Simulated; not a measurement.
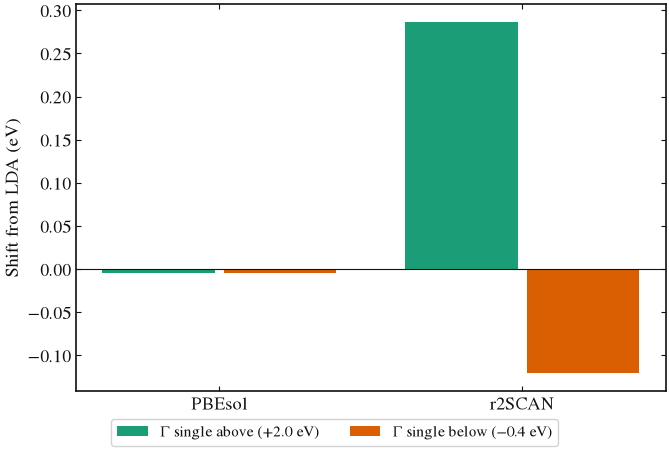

Levels near the Fermi level of PdAu₃, space group I4/mmm (No. 139), 4 atoms in the primitive cell (a = 4.105 Å, c = 8.005 Å (tetragonal axes)), a metal, by three methods on one cell, as shifts from LDA. Each level is counted from the Fermi level of its run and named by k point, degeneracy (spin aside) and side; the legend gives its LDA energy. The cell is at −10 GPa in LDA.

Q: Which method departs most from LDA, and how?

A: r2SCAN: it moves Γ single above by +0.29 eV and Γ single below by −0.12 eV. At these levels the other method stays within 0.00 eV of LDA.

| method | Γ single above (eV) | Γ single below (eV) |
| --- | --- | --- |
| LDA | 2.01 | −0.42 |
| PBEsol | 2.00 | −0.42 |
| r2SCAN | 2.29 | −0.54 |

Settings. LDA: all-electron LAPW, 9×9×9 k mesh, Fermi-Dirac smearing of 0.05 eV. PBEsol: all-electron LAPW, 9×9×9 k mesh, Fermi-Dirac smearing of 0.05 eV. r2SCAN: all-electron LAPW, 9×9×9 k mesh, Fermi-Dirac smearing of 0.05 eV. No run carries moments or holds spin-orbit coupling.

Spin-orbit coupling is left out, which matters for Au. The cell comes from a database of computed structures, and whether it is the stable form of this composition wasn't checked. The Fermi levels are those of this mesh and smearing.

Wall-clock times with 4 atoms in the input: PBEsol band structure, 2.3 min; r2SCAN band structure, 2.6 min; LDA band structure, 2.7 min. They ran on 2 threads of Intel Xeon at 2.5 GHz (Skylake/Cascade Lake). The times give a sense of scale, and aren't a controlled comparison. The hosts were shared with other jobs. The program was a development build.
